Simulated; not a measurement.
System: zincblende ZnS, space group F-43m, 2 atoms in the primitive cell, relaxed with r2SCAN; unstrained, cubic a = 5.388 Å. The cell is sheared in the xy plane (engineering strain), and the atoms are relaxed again with r2SCAN. Points keep the names of the unstrained cell; those that the strain makes unlike carry their directions on the cubic axes x, y, z. Method: PBE, built-in PAW set, no spin polarisation, no spin-orbit coupling, 8×8×8 k mesh, 420 eV cutoff, Fermi-Dirac smearing of 0.02 eV.

At 0 % the lowest conduction levels at the points plotted lie 2.15 eV (Γ), 3.32 eV (L [1−1−1]/[1−11]) and 3.32 eV (L [11−1]/[111]) above the valence top at Γ.

Q: How does each level move from −2.9 % to +5.73 %?

A: Γ goes from 2.06 through a maximum of 2.15 eV near 0 % to 1.94 eV, L [1−1−1]/[1−11] falls by 0.41 eV and L [11−1]/[111] rises by 0.25 eV. Unstrained, the L points are equivalent. At +5.73 % the lowest conduction level is 2.94 eV at L [1−1−1]/[1−11] and 3.38 eV at L [11−1]/[111] above the valence top, a splitting of 0.44 eV, or 77 meV for each 1 % of strain on average. The lowest is the one at Γ, over the whole range, so among these points the gap stays direct.

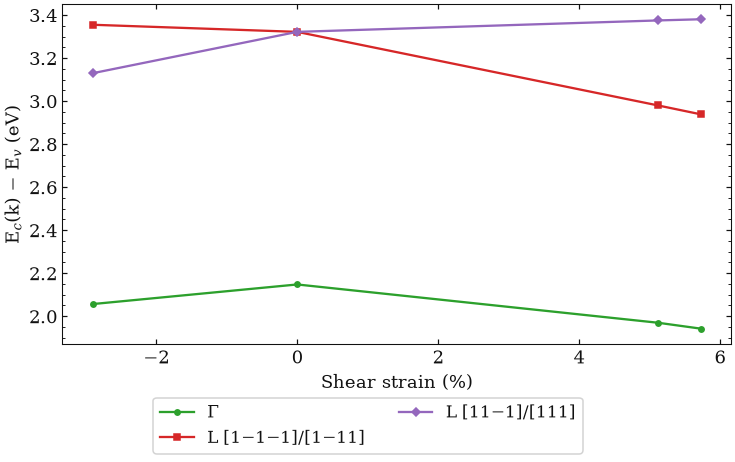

Lowest conduction level at each named k point, counted from the valence-band top at Γ.

```
 strain  Γ (eV)  L [1−1−1]/[1−11] (eV)  L [11−1]/[111] (eV)
 −2.9 %    2.06                   3.35                 3.13
    0 %    2.15                   3.32                 3.32
+5.12 %    1.97                   2.98                 3.37
+5.73 %    1.94                   2.94                 3.38
```

The strain splits the threefold valence top at Γ, and levels count from its highest part. LDA, GGA and most meta-GGA functionals understate gaps. The usual form of ZnS is wurtzite or zincblende.

Cost: 4 timed runs behind this (PBE single point; inputs of 2 atoms) took 0.74 to 3.1 s of wall time each, on 4 threads of various Arm Neoverse and Intel Xeon processors. Launch command: `dft run input.yaml --threads 4 --pin off --max-ram 5529MiB --backend cpu --events-out ev --progress --plain --runs-dir out`. The hosts were shared, so the times are rough. The program was a development build.
